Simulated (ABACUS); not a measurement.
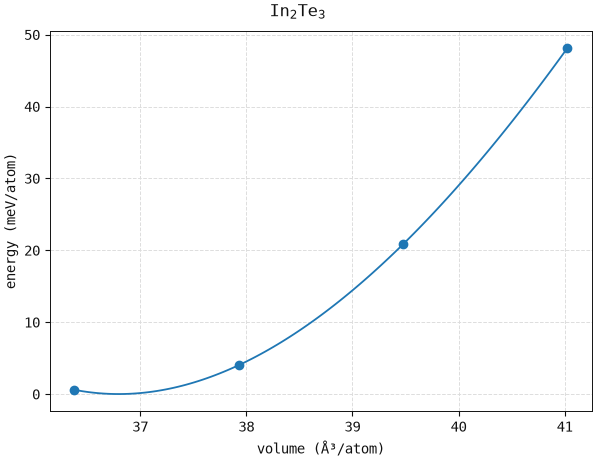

Plotted: energy against volume for In₂Te₃, space group Imm2 (No. 44).

Structure:
```xyz
5
Lattice="-2.2371 6.7068 3.2244 2.2371 -6.7068 3.2244 2.2371 6.7068 -3.2244" Properties=species:S:1:pos:R:3 pbc="T T T"
Te    0.0000    4.6619    0.1511
Te    0.0000    0.0000    6.2758
Te    0.0000    8.7517    0.1511
In    2.2371    4.5431   -1.6763
In    0.0000    2.1637    1.5480
```

How it was computed, with ABACUS 3.10.1: DFT in plane waves or numerical atomic orbitals with pseudopotentials, no spin polarisation; energies at scaled volumes of the given cell, shape and fractions fixed, counted from the fit's minimum, third-order Birch-Murnaghan fit. Level: PBEsol.

- k mesh: 6×6×6
- occupations: Fermi–Dirac
- smearing width: 0.05 eV
- potentials: unnamed-code NC PBE
- wave cutoff: 1129 eV
- density cutoff: 4517 eV
- program settings: basis pw

Give the fitted equation-of-state parameters.

A third-order Birch–Murnaghan fit gives V0 = 36.80 Å³/atom, B0 = 39.2 GPa and B′ = 4.8.

Caveats: shape and atomic fractions are frozen while scaling, which makes layered, chain and framework solids too stiff.

Cost: 4 of the runs behind this (PBEsol equation of state; inputs of 5 atoms) took 5.9 to 6.6 min of wall time each, on 4 MPI ranks of Intel Xeon 6975P-C (Granite Rapids). The hosts were shared with other jobs.
